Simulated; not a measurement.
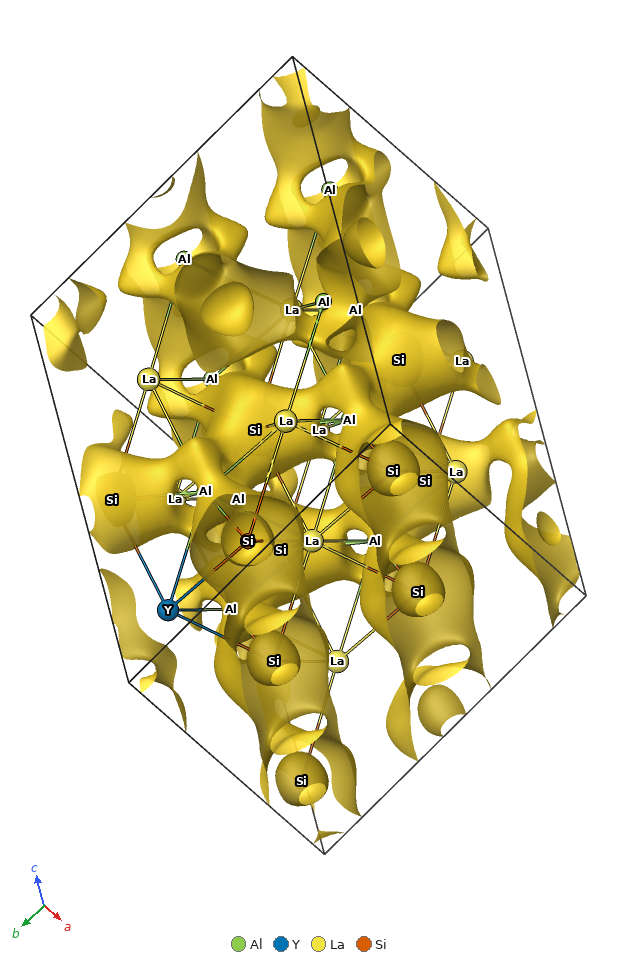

Figure. La9YAl10Si10 (cell with a defect). Isosurface of the electron localisation function at 0.6 (yellow), seen at an oblique angle. Core shells and regions of very low density are left out. Sticks mark near contacts.

Computed with DFT PBEsol, scalar-relativistic, plane waves, PAW.

In a PAW calculation such maps are meaningful between the atoms, not at the nuclei.

Question: Describe the localisation domains.

Answer: At this value the surface marks out one network that runs through the whole crystal, counted in one cell of 30 atoms. Any copies at cell faces, edges or corners count once.

Values along the shortest contacts:
Al–Si (2.43 Å): the ELF peaks at about 0.85 between the atoms. Y–Al (3.20 Å): the ELF peaks at about 0.55 in the valence shell of Al, 1.1 Å from its nucleus, and drops to about 0.10 between the two atoms; no shared electron pair shows on this line.

Run time: the PBEsol relaxation behind this (30 atoms in its input) took 1.7 min (wall time) on 8 threads of Arm Neoverse V2, with a peak memory of 3.7 GiB. The host was shared, and the program was a development build.
